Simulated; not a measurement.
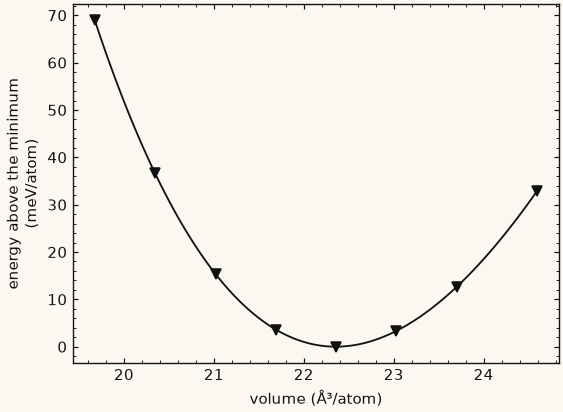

Plotted: energy above the minimum against volume.

How it was computed, with an electronic-structure code: third-order Birch-Murnaghan fit to density functional energies at scaled volumes of the given relaxed cell, shape and atoms relaxed at each volume (as far as symmetry leaves them free); energies count from the fitted minimum; plane waves with PAW datasets, Γ-centred k mesh. Level: PBE, no spin polarisation.

Q: For which of these solids was it computed?
A. GaIr, Pm-3m (No. 221)
B. Ca₃GeN, Pm-3m (No. 221)
C. SrAlSi, P-6m2 (No. 187)

A: B, Ca₃GeN: energy above the minimum from 0.0 meV/atom to 68.9 meV/atom, V0 22.36 Å³/atom, B0 55.3 GPa. The others give: GaIr, energy above the minimum from 0.0 meV/atom to 179.9 meV/atom, V0 14.28 Å³/atom, B0 217 GPa; SrAlSi, energy above the minimum from 0.0 meV/atom to 67.3 meV/atom, V0 24.94 Å³/atom, B0 48.4 GPa.

For Ca₃GeN, limits of the calculation: no spin polarisation, a magnetic state may lie lower.

Run times: 23 of the runs behind this (inputs of 2 to 5 atoms) took 1.9 to 60 s of wall time each (median 7 s), on 1 to 4 threads of AMD EPYC 9R45 (Zen 5), where recorded. Some hosts were shared with other jobs. The program was a development build.
